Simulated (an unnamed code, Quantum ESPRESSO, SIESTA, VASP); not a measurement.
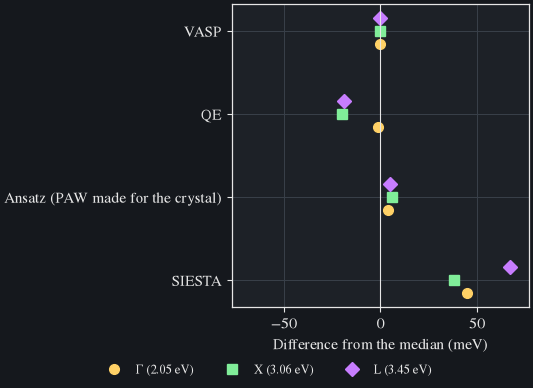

Lowest conduction level at each named k point, counted from the valence-band top at Γ, for antifluorite-type Na2Te, space group Fm-3m (No. 225), 3 atoms in the primitive cell; cubic a = 7.314 Å. Four programs ran PBE (no spin polarisation, no spin-orbit coupling) on the same cell and 6×6×6 k mesh. The plot shows each result less the median of the plane-wave and all-electron runs, which the legend gives.

Question: What spread should one expect between these programs?

Answer: The plane-wave and all-electron programs (unnamed code (PAW made for the crystal), Quantum ESPRESSO and VASP) agree within 26 meV at these points; their potentials differ as well, also in the shells treated as valence. SIESTA departs by up to +67 meV (at L).

```
                          program          kind  valence electrons  Γ (eV)  X (eV)  L (eV)
                           SIESTA   local basis                 34   2.091   3.094   3.515
unnamed code (PAW made for the crystal)  all-electron                  –   2.050   3.062   3.453
                 Quantum ESPRESSO   plane waves                 24   2.045   3.036   3.429
                             VASP   plane waves                 20   2.046   3.056   3.448
```

Settings. PseudoDojo 0.4 standard (PBE files), Fermi-Dirac smearing of 0.05 eV (SIESTA 5.4.2). PAW data sets made for the crystal, fixed occupations (unnamed code). SSSP 1.3 efficiency PBE, 748 eV cutoff, Fermi-Dirac smearing of 0.05 eV (Quantum ESPRESSO). VASP PAW PBE potentials, release 64 (Te, Na_pv), 520 eV cutoff, Fermi-Dirac smearing of 0.05 eV (VASP).

Spin-orbit coupling is left out, which matters for Te. LDA, GGA and most meta-GGA functionals understate gaps. SIESTA: the basis of atomic orbitals isn't converged, which shifts gaps and empty levels.

Time and hardware:

- unnamed code: 15 s of wall time on 2 threads of an Arm Neoverse V2, started by `dft run input.yaml --threads 2 --pin off --max-ram 6144MiB --backend cpu --events-out ev --progress --plain --runs-dir out`.
- Quantum ESPRESSO: 2 cores (one MPI rank each) of an Intel Xeon 6975P-C (Granite Rapids).
- VASP: 1 core of an Intel Xeon 6975P-C (Granite Rapids), started by `mpirun -np 1 vasp_std > vasp.out`.
- SIESTA: 1 thread of an Arm Neoverse V2, started by `siesta Na2Te.fdf > Na2Te.out 2>&1`.

Each time is that of a single run on a host shared with other jobs, which can slow it. A run may also have computed things that aren't shown. The unnamed code was a development build. Quantum ESPRESSO was version 7.5.
